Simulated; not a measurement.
# Run report: YGe2Rh2, single-point calculation

System: YGe2Rh2 (I4/mmm, 5 atoms in the cell).
Method: DFT PBE, scalar-relativistic, plane waves, PAW, no spin polarisation.

The structure derives from an entry of the Crystallography Open Database. Figures and captions count atoms from 1; the log counts them from 0 in places.

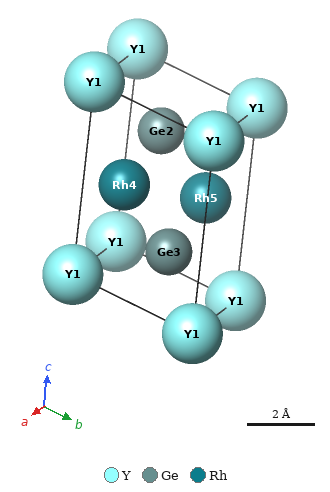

The input geometry (spheres-only view of the cell of the calculation, seen slightly off an axis; atoms are numbered from 1 in the order of the input).

### Key numbers

- outcome: converged
- space group (tolerance 0.01 Å): I4/mmm (139)
- electrons treated: 73
- free energy: −25248.8119 eV
- Fermi energy: 15.958 eV
- gap on the k-point mesh: none (metallic)
- largest force (length of the vector): 0.279 eV/Å
- hardware: 2 threads of Arm Neoverse N1, 60 GiB of memory available, shared host
- wall time: 30 s (CPU time 59 s)
- peak memory: 0.61 GiB

### Input file
```yaml
crystal:
  lattice:
    - [0.0, -4.103, 0.0]
    - [4.103, 0.0, 0.0]
    - [-2.0515, 2.0515, 5.1035]
  atoms:
    - { symbol: "Y", position: [0.0, 0.0, 0.0] }
    - { symbol: Ge, position: [0.378, 0.378, 0.756] }
    - { symbol: Ge, position: [0.622, 0.622, 0.244] }
    - { symbol: Rh, position: [0.75, 0.25, 0.5] }
    - { symbol: Rh, position: [0.25, 0.75, 0.5] }
basis:
  ecutwfc: 500
  fft_grid_basis: typed
kpoints:
  mp_grid: { grid: [10, 10, 10] }
hamiltonian:
  xc: pbe
  pseudopotentials: { kind: paw }
scf:
  occupations: { method: gaussian, width: 0.05 }
  n_extra_bands: 6
output:
  forces: true
  stress: false
  eigenvalues: true
  bader: false
  write_density: false
  volumetric_format: npy
  band_densities:
    - { e_range: [-0.25, 0.25] }
    - { e_range: [-1.2, 0.0] }
    - { e_range: [0.0, 1.2] }
    - { e_range: [-6.28, -4.17] }
    - { e_range: [-4.17, -2.09] }
    - { e_range: [-9.92, -8.1] }
    - { e_range: [-11.56, -10.2] }
  dos:
    e_range: [-30, 8]
    de: 0.02
    method: { smearing: { sigma: 0.03, scheme: gaussian } }
    projected: { site_lists: { Ge: [Ge], Rh: [Rh], "Y": ["Y"] } }
checkpoint:
  read: start.run
  write: ck
  compress: false
  write_wavefunctions: false
  write_every: 100000
```

Command:
```bash
dft run input.yaml --threads 2 --pin off --max-ram 4096MiB --backend cpu --events-out ev --progress --plain --runs-dir out
```

### What the program printed
```
scf.n_extra_bands = 6 over 37 filled bands (N_el = 73.0): the run solves 43 bands
Engine: dft, aarch64-unknown-linux-gnu
Pseudopotentials: kind: paw
Pseudopotential: Y, paw, valence charge 11, recommended cutoff 420 eV (normal), Y.paw
Pseudopotential: Ge, paw, valence charge 14, recommended cutoff 420 eV (normal), Ge.paw
Pseudopotential: Rh, paw, valence charge 17, recommended cutoff 420 eV (normal), Rh.paw
Functional definition: PBE
  parameter kappa = 0.804
  parameter beta = 0.06672455060314922
  exchange = pbe_x(kappa = kappa, mu = beta*pi^2/3)
  correlation = pbe_c(beta = beta)
Crystal: 5 atoms, lattice volume = 85.915 Å³
Basis set: ecut = 500 eV, 2179 PW (Γ), exchange–correlation on 60×60×90 points (8 copies of the dense FFT grid, shifted against one another)
Bands: 43, of which v1, the nominal top of the filled ones, is band 37 counted from 1 (36 counted from 0)
Symmetry: 16 space group operations
Space group: I4/mmm (ITA 139), of the structure as read, at distance tolerance 4.4e-5 Å
k-points: 102 of 1000
Non-local potential: Y, projectors of the file, l = 0: 3, l = 1: 2, l = 2: 2, l = 3: 1
Non-local potential: Ge, projectors of the file, l = 0: 2, l = 1: 2, l = 2: 3, l = 3: 1
Non-local potential: Rh, projectors of the file, l = 0: 3, l = 1: 2, l = 2: 2, l = 3: 1
PAW form: soft (Blöchl's): semilocal exchange-correlation on the pseudo side does not see the compensation charge
PAW one-centre angular grid: Y, 590 points (default); XC on 64 Gauss nodes
PAW one-centre angular grid: Ge, 590 points (default); XC on 64 Gauss nodes
PAW one-centre angular grid: Rh, 590 points (default); XC on 64 Gauss nodes
Initial density: read from a saved state, or passed on in memory by an earlier SCF of this step, an earlier step, the calling program or the single point that the run made first
Stability of the state it starts from, as read at its close in the unpolarized treatment: not read negative (Ritz values of 1 − χ₀K, real part plus size of imaginary part, from 1.2 to 1.5, by its mixing steps under the symmetry group of the SCF that read it)
Initial wavefunctions: pseudopotential atomic-orbital guess
Functional: x = pbe(κ = 0.804, μ = 0.2195149727645171), c = pbe(β = 0.06672455060314922)
iter 1 solved again at ethr=1.92e-7 eV; its pass at ethr=3.10e-3 eV (dr2=1.40e-4 eV) is discarded
SCF iter   1: F=—  HF=-25248.811945 eV  |F-HF|=—  |Δ(HF+E_count)|=         —  Δρ=7.03e-6  dr2=2.91e-8  ethr=1.92e-7  ⟨swp⟩=3.0  Hψ=24855  notcnv=0
eigensolver tolerance schedule: the retry pair's looser diagonalisation over-reported the residual by 4822.45 of it (diagonalisation noise at 0.43 of the residual, at the tolerance the schedule requests for it); recorded, not acted on — ethr = c·dr2/N_el stays at c = 1.0e-1
preconditioner: auto → Kerker (q_TF=auto, 2.655 Å⁻¹)  [metal: Δε(μ)=0.017 eV  Ē_g=15.979 eV  σ=0.050 eV  W_gap=0.18  n_scr=32 (ndim 8)  ℏωp=29.7 eV  f_vac=0.000  D(μ)=2.77/eV (n_scr^D=22)]
SCF iter   2: F=—  HF=-25248.811944 eV  |F-HF|=—  |Δ(HF+E_count)|=   9.58e-7  Δρ=4.45e-6  dr2=1.35e-8  ethr=3.99e-11  ⟨swp⟩=6.9  Hψ=18355  notcnv=0
SCF iter   3: F=-25248.811944 eV  HF=-25248.811944 eV  |F-HF|=7.20e-10  |Δ(HF+E_count)|=   5.03e-9  Δρ=1.07e-6  dr2=1.61e-9  ethr=1.85e-11  ⟨swp⟩=2.0  Hψ=13141  notcnv=0
SCF 1 converged in 3 iterations: F = -25248.811944 eV  dr2 = 1.61e-9
  greatest PAW one-centre occupation: 1.000 electrons in one spin orbital (limit 2), on the Rh atom at site 4 (counted from 0), in its partial waves of l = 0
NSCF: frozen V_eff on 38 k-points
SCF converged after 3 iterations
Free energy (F): -25248.811944 eV
Harris-Foulkes:  -25248.811944 eV  (|F-HF|=7.20e-10)
Internal energy: -25248.808482 eV  (E = F + TS)
E sigma→0 (E₀):  -25248.810213 eV
Entropy (-TS):   -0.003461 eV (-0.692 meV/atom)
Fermi energy:    15.957720 eV
--- Per-component energies (eV) ---
  E_band       = -537.224547
  E_kinetic    = 1684.736681
  E_local      = -9279.595582  (includes V_loc(G=0)·N_el)
  E_nonlocal   = 1599.215638
  E_hartree    = 3788.866436
  E_xc         = -773.156469
  E_vxc        = -892.166639  (∫ρ·V_xc dr)
  E_paw        = -14042.475959  (= ΣΔE_a)
  E_vpaw       = -1227.151164  (= ΣTr[D̂ρ^β])
  E_aug_tail   = 0.001302  (compensation charges beyond the density's cutoff)
  E_ewald      = -8226.400530
  E_smearing   = -0.003461  (= −TS)
  E_closure    = 0.000000  (closes the sum)
  Σ components = -25248.811944   (vs F -25248.811944, Δ=0.00e0)
--- Forces (eV/Å), atoms counted from 1 ---
  atom   1  Y     -0.00000000     0.00000000     0.00000000
  atom   2  Ge     0.00000000    -0.00000000     0.27946224
  atom   3  Ge     0.00000000    -0.00000000    -0.27946224
  atom   4  Rh     0.00000000     0.00000000     0.00000000
  atom   5  Rh     0.00000000     0.00000000     0.00000000
  max |Σ_I F_I| component: 3.47e-18 eV/Å
--- Band table (eV; the first three rows and the last of 102) ---
  k-point 0: bands = ["-62.7078", "-62.6787", "-30.7503", "-30.7503", "-30.5812", "-30.5812", "-30.5673", "-30.5287", "-26.8832", "-8.6792", "-8.6132", "-8.6132", "-8.5419", "-8.5380", "-8.5331", "-8.5260", "-8.5260", "-8.5156", "-8.4741", "-6.8689", "-6.8689", "-6.8640", "4.4247", "7.4711", "9.7016", "11.3210", "11.3210", "11.5086", "12.5690", "13.5219", "13.5219", "13.9817", "14.2184", "14.7801", "15.0627", "15.0627", "15.5089", "15.8908", "18.2511", "18.2511", "18.5088", "19.2432", "19.6394"]
  k-point 1: bands = ["-62.7078", "-62.6787", "-30.7503", "-30.7503", "-30.5812", "-30.5812", "-30.5674", "-30.5287", "-26.8830", "-8.6793", "-8.6131", "-8.6131", "-8.5434", "-8.5365", "-8.5327", "-8.5261", "-8.5261", "-8.5159", "-8.4739", "-6.8688", "-6.8688", "-6.8655", "4.4773", "7.3444", "9.7761", "11.3215", "11.3215", "11.5108", "12.4847", "13.4857", "13.4857", "13.8379", "14.3492", "14.7802", "15.0817", "15.0817", "15.7172", "15.8908", "18.3771", "18.3771", "18.4896", "19.3162", "19.6802"]
  k-point 2: bands = ["-62.7078", "-62.6787", "-30.7503", "-30.7503", "-30.5812", "-30.5812", "-30.5676", "-30.5287", "-26.8827", "-8.6793", "-8.6129", "-8.6129", "-8.5457", "-8.5343", "-8.5315", "-8.5264", "-8.5264", "-8.5171", "-8.4735", "-6.8695", "-6.8684", "-6.8684", "4.6303", "7.0319", "9.9146", "11.3238", "11.3238", "11.5167", "12.3221", "13.3870", "13.3870", "13.5607", "14.6986", "14.7804", "15.1499", "15.1499", "15.8908", "16.1711", "18.4398", "18.6912", "18.6912", "19.3152", "19.9712"]
  k-point 101: bands = ["-62.6931", "-62.6931", "-30.7727", "-30.7726", "-30.5646", "-30.5646", "-30.5470", "-30.5469", "-26.8748", "-8.6776", "-8.6239", "-8.6225", "-8.5407", "-8.5341", "-8.5323", "-8.5307", "-8.5298", "-8.5263", "-8.4677", "-6.9472", "-6.9453", "-6.8433", "5.7094", "7.8276", "10.4181", "10.4494", "12.3409", "12.4952", "12.5377", "12.5843", "12.8467", "12.8856", "13.4702", "14.2970", "14.3226", "14.3499", "14.4155", "16.4726", "16.5581", "18.4689", "19.7301", "19.9339", "20.2873"]
--- Band densities, each state counted as filled ---
  window                                       electrons  max residual (eV)  cut levels
  e_range: [-0.25, 0.25]                        1.234000             1.1e-4           0
  e_range: [-1.2, 0]                            2.534000             1.3e-6           0
  e_range: [0, 1.2]                             3.486000             1.1e-4           0
  e_range: [-6.28, -4.17]                       5.912000             1.2e-6           0
  e_range: [-4.17, -2.09]                      12.490000             1.7e-6           0
  e_range: [-9.92, -8.1]                        2.000000             7.6e-7           0
  e_range: [-11.56, -10.2]                      2.000000             7.7e-7           0
```

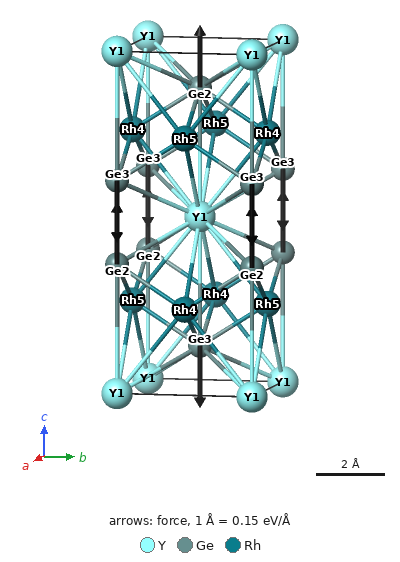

Forces on the atoms as black arrows (ball-and-stick view of the cell 2 times as large as that of the calculation, set on its symmetry axes, seen slightly off an axis; atoms are numbered from 1 in the order of the input). The largest act on Ge2, Ge3 (0.28 eV/Å). The geometry is not a stationary point of this energy.

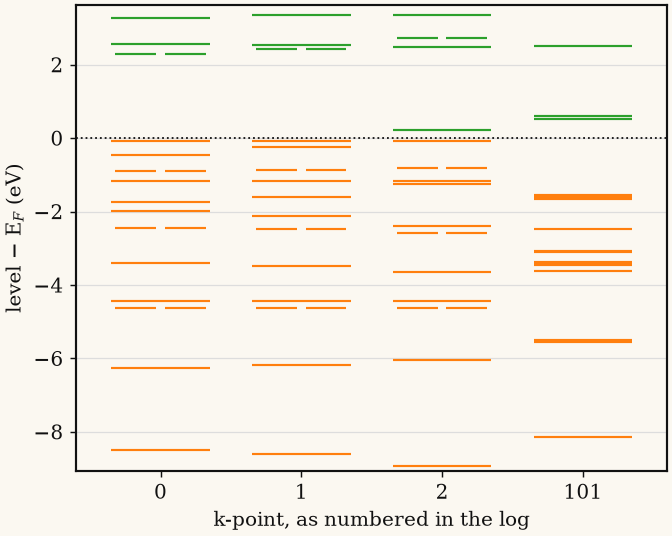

Kohn–Sham levels near the Fermi level (dotted) at the few k-points that the log prints; levels within 0.02 eV of each other stand side by side. The system is metallic on the full mesh.
